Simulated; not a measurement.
## A series of single points on InSe

System: InSe (4 atoms in the cell).
Method: Kohn-Sham DFT of a periodic cell, r2SCAN, built-in PAW, no spin polarisation.

The 6 runs differ only in the geometry, by an even scaling of the cell at fixed fractional positions. The structure derives from a Materials Project entry.

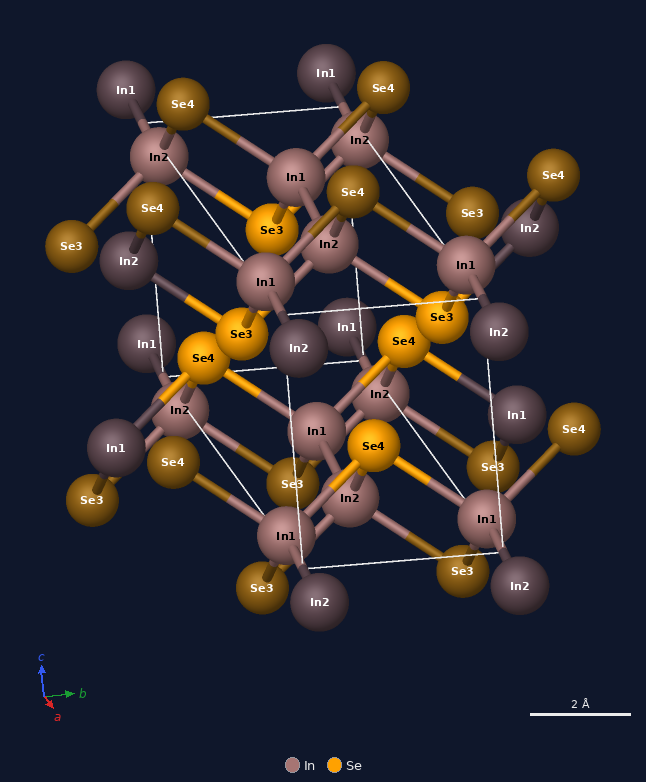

Figure 1. The structure of run 4 (ball-and-stick view of the cell 2 times as large as that of the calculation, set on its symmetry axes, seen slightly off an axis; neighbours outside the cell are drawn fainter; atoms are numbered from 1 in the order of the input). An atom can appear more than once, as a periodic image.

### Input of run 4
```yaml
crystal:
  lattice:
    - [5.8649793859, -2.0682562983, 0.0]
    - [5.8649793859, 2.0682562983, 0.0]
    - [-1.7346454858, 0.0, 4.8029471088]
  atoms:
    - { symbol: In, position: [0.88820325, 0.88820325, 0.04684136] }
    - { symbol: In, position: [0.11179675, 0.11179675, 0.95315864] }
    - { symbol: Se, position: [0.66092759, 0.66092759, 0.66895562] }
    - { symbol: Se, position: [0.33907241, 0.33907241, 0.33104438] }
hamiltonian:
  xc: r2scan
  pseudopotentials: { kind: paw }
kpoints:
  mp_grid: { grid: [7, 7, 6] }
scf:
  occupations: { method: fermi_dirac, width: 0.05 }
output:
  forces: true
  stress: true
  eigenvalues: true
```

Command:
```bash
dft run input.yaml --threads 2 --pin off --max-ram 5632MiB --backend cpu --events-out ev --progress --plain --runs-dir out
```

Lattice vectors (Å) and fractional positions of run 4:
```
   5.864979   -2.068256    0.000000
   5.864979    2.068256    0.000000
  -1.734645    0.000000    4.802947
In  0.888203  0.888203  0.046841
In  0.111797  0.111797  0.953159
Se  0.660928  0.660928  0.668956
Se  0.339072  0.339072  0.331044
```

Run 3 differs from it as follows:
```diff
-    - [5.8649793859, -2.0682562983, 0.0]
-    - [5.8649793859, 2.0682562983, 0.0]
-    - [-1.7346454858, 0.0, 4.8029471088]
+    - [5.8263928781, -2.054648955, 0.0]
+    - [5.8263928781, 2.054648955, 0.0]
+    - [-1.723233014, 0.0, 4.7713478577]
```

### Results, with one run withheld

| run | volume per atom (Å³) | free energy per atom, from the lowest run given (meV) | pressure (GPa) | gap on the mesh (eV) |
| --- | --- | --- | --- | --- |
| 1 | 27.417 | 5.86 | 2.29 | 1.59 |
| 2 | 27.988 | 0.00 | 1.02 | 1.55 |
| 3 | 28.559 | ? | ? | ? |
| 4 | 29.131 | 0.68 | −1.13 | 1.47 |
| 5 | 29.702 | 6.35 | −2.03 | 1.42 |
| 6 | 30.273 | 15.07 | −2.84 | 1.38 |

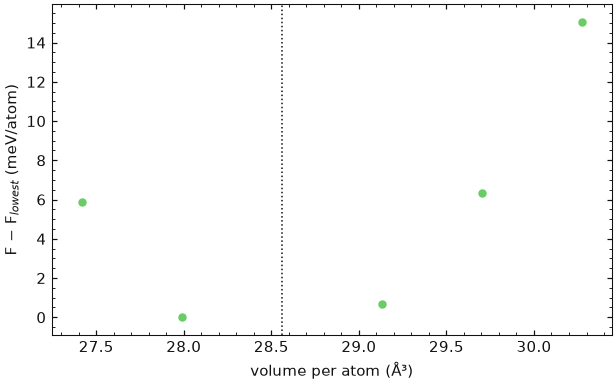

Figure 2. Free energy per atom of the runs given; the dotted line marks run 3.

Estimate the energy of run 3 from the others.

A cubic polynomial in V^(−2/3) (the Birch–Murnaghan form), fitted to the 5 runs given, misses them by under 0.01 meV per atom. With x = V^(−2/3) − 0.10626 Å⁻², it reads F = −0.79856 − 1731.5 x + 9.3533e+05 x² + 2.8721e+06 x³ (meV per atom). At run 3 it gives −1.58 meV per atom, and the run itself gives −1.57. The slope of the fit gives a pressure −dF/dV of −0.11 GPa there, and the run prints −0.12 GPa. The fit has its minimum at 28.498 Å³ per atom, where V d²F/dV² gives 54.2 GPa. Cell shape and fractional positions are held, so this is the stiffness under even scaling; the relaxed bulk modulus wasn't computed and can be far lower in a crystal of layers, chains or molecules like this one. The gap on the mesh goes, without turning, from 1.59 eV in run 1 to 1.38 eV in run 6; run 3 has 1.51 eV. These are gaps of this functional on this mesh, which can miss the band edges; they aren't the measured gap.

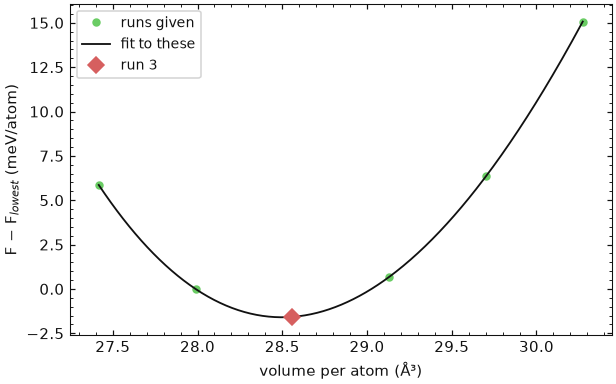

Figure 3. The fit and the withheld run.

### Output, shortened to warnings, some set-up lines, iterations and results (run 3)
```
Basis set: ecut = 500 eV, 2887 PW (Γ), exchange–correlation on 192×192×160 points (64 copies of the dense FFT grid, shifted against one another)
Symmetry: 4 space group operations
k-points: 88 of 294
Initial density: superposition of atomic densities (neutral atoms: chi_scale 0, normalization atom), corrected by the library's trained network
[...]
SCF iter   1: F=—  HF=-22182.481409 eV  |F-HF|=—  |Δ(HF+E_count)|=         —  Δρ=6.85e-3  dr2=4.51e-2  dr2_τ=1.38e-2  ethr=1.77e-3  ⟨swp⟩=7.0  Hψ=13302  notcnv=0
SCF iter   2: F=—  HF=-22182.492551 eV  |F-HF|=—  |Δ(HF+E_count)|=   1.11e-2  Δρ=2.88e-3  dr2=8.38e-3  dr2_τ=3.40e-4  ethr=7.77e-5  ⟨swp⟩=2.1  Hψ=5928  notcnv=0  defer=126
SCF iter   3: F=—  HF=-22182.492858 eV  |F-HF|=—  |Δ(HF+E_count)|=   3.07e-4  Δρ=8.10e-4  dr2=7.02e-4  dr2_τ=1.56e-5  ethr=1.44e-5  ⟨swp⟩=3.0  Hψ=4674  notcnv=0  defer=126
SCF iter   4: F=—  HF=-22182.492997 eV  |F-HF|=—  |Δ(HF+E_count)|=   1.39e-4  Δρ=2.20e-4  dr2=4.84e-5  dr2_τ=1.78e-6  ethr=1.21e-6  ⟨swp⟩=3.0  Hψ=5506  notcnv=0  defer=126
SCF iter   5: F=—  HF=-22182.493006 eV  |F-HF|=—  |Δ(HF+E_count)|=   9.40e-6  Δρ=6.31e-5  dr2=5.14e-6  dr2_τ=1.73e-7  ethr=8.34e-8  ⟨swp⟩=2.3  Hψ=5265  notcnv=0  defer=126
SCF iter   6: F=—  HF=-22182.493008 eV  |F-HF|=—  |Δ(HF+E_count)|=   2.27e-6  Δρ=1.54e-5  dr2=3.51e-7  dr2_τ=8.72e-9  ethr=8.86e-9  ⟨swp⟩=2.0  Hψ=4520  notcnv=0  defer=126
SCF iter   7: F=-22182.493009 eV  HF=-22182.493009 eV  |F-HF|=5.91e-9  |Δ(HF+E_count)|=   3.06e-7  Δρ=3.77e-6  dr2=1.77e-8  dr2_τ=1.09e-9  ethr=1.72e-10  ⟨swp⟩=9.8  Hψ=13568  …
SCF 1 converged in 7 iterations: F = -22182.493009 eV  dr2 = 1.77e-8
SCF converged after 7 iterations
Free energy (F): -22182.493009 eV
Harris-Foulkes:  -22182.493009 eV  (|F-HF|=5.91e-9)
Internal energy: -22182.493009 eV  (E = F + TS)
E sigma→0 (E₀):  -22182.493009 eV
Fermi energy:    7.720454 eV
--- Per-component energies (eV) ---
  E_band       = -934.536957
  E_kinetic    = 722.096874
  E_local      = -7773.670994  (includes V_loc(G=0)·N_el)
  E_nonlocal   = -454.850225
  E_hartree    = 3591.439416
  E_xc         = -597.750728
  E_vxc        = -423.563649  (∫ρ·V_xc dr)
  E_paw        = -12219.338080  (= ΣΔE_a)
  E_vpaw       = -212.413392  (= ΣTr[D̂ρ^β])
  E_aug_tail   = -0.000397  (compensation charges beyond the density's cutoff)
  E_vtau       = 24.987998  (kinetic-family band-sum trace: ∫τ·v_τ [+ j·A + Jᵃ·Aᵃ] dr)
  E_ewald      = -5448.820425
  E_core_change = -1.598449  (= ΣΔE_core)
  E_smearing   = -0.000000  (= −TS)
  E_closure    = -0.000000  (closes the sum)
  Σ components = -22182.493009   (vs F -22182.493009, Δ=0.00e0)
--- Forces (eV/Å), atoms counted from 1 ---
  atom   1  In    -0.02323808     0.00000000    -0.00402737
  atom   2  In     0.02323808    -0.00000000     0.00402737
  atom   3  Se     0.02478557     0.00000000     0.00274972
  atom   4  Se    -0.02478557    -0.00000000    -0.00274972
  max |Σ_I F_I| component: 0.00e0 eV/Å
--- Stress (GPa, compression-positive) ---
       -0.161112      -0.000000       0.007790
       -0.000000      -0.141520       0.000000
        0.007789       0.000000      -0.046489
  P = ⅓ Tr σ = -0.1164 GPa (-1.164 kbar)
```

Timing: 6 timed runs behind this (r2SCAN single point; inputs of 4 atoms) needed 9.6 to 12 s of wall time each (median 11 s), on 2 threads of Intel Xeon 6975P-C (Granite Rapids). The hosts were shared, and the program was a development build.
